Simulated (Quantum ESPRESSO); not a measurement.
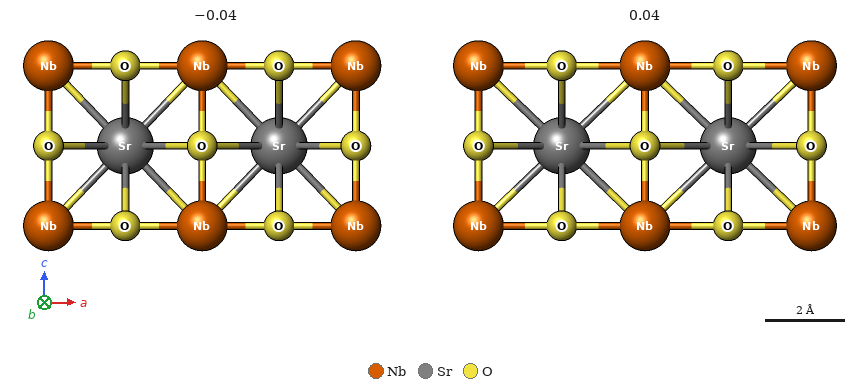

Crystalline SrNbO$_{3}$ (set up in P4/mmm), held at several strains, with the atoms relaxed (per unit of the tabulated number the cell is strained by 1.0 along a). The picture shows the first and the last member. The picture is a ball-and-stick view of the cell of the calculation, repeated 2 × 1 × 1 with one cell outlined, seen along the b axis.

Computed with Quantum ESPRESSO 7.5: PBEsol, GBRV 1.5 PBEsol. (plane-wave cutoff 612.3 eV; k-point mesh 7 × 7 × 7; occupations fermi-dirac; smearing width 0.05 eV; no spin polarisation)

```json
{"strain": "−0.04", "energy (meV/atom)": "3.96"}
{"strain": "−0.02", "energy (meV/atom)": "−5.07"}
{"strain": "−0.01", "energy (meV/atom)": "?"}
{"strain": "0", "energy (meV/atom)": "0.00"}
{"strain": "0.01", "energy (meV/atom)": "6.90"}
{"strain": "0.02", "energy (meV/atom)": "16.28"}
{"strain": "0.04", "energy (meV/atom)": "41.35"}
```

Q: Estimate the missing row from the others, and compare with the calculation.

A: A parabola through three neighbouring rows (−0.02, 0, 0.01) gives, with Lagrange weights, (0.3333)(−5.07) + (1.0000)(0.00) + (−0.3333)(6.90) = −3.99 meV/atom. The calculation gives −4.10 meV/atom. The estimate is 0.11 meV/atom too high. The lowest tabulated energy lies at −0.02, so the unstrained cell isn't a minimum along this strain at this level. From the first member to the last: Nb–O 1.953 → 2.116 Å, O–Sr 2.821 → 2.936 Å, Nb–Sr 3.478 → 3.572 Å.

The whole series:

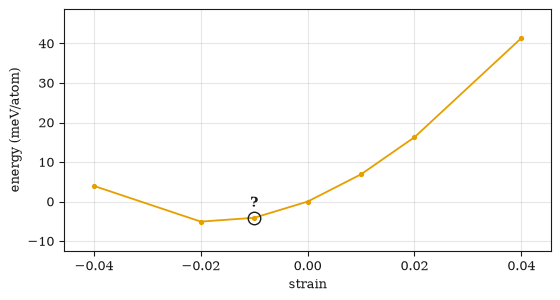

Each member starts from this one structure; whether another phase lies lower wasn't checked.

Cost: 7 timed runs behind this (PBEsol relaxation; inputs of 5 atoms) took 20 to 31 s of wall time each (median 30 s), on 2 MPI ranks of Arm Neoverse V2. Launch command: `OMP_NUM_THREADS=1 mpirun -n 2 pw.x -nk 2 -in pw.in > pw.out`. The hosts were shared with other jobs, which can slow a run.
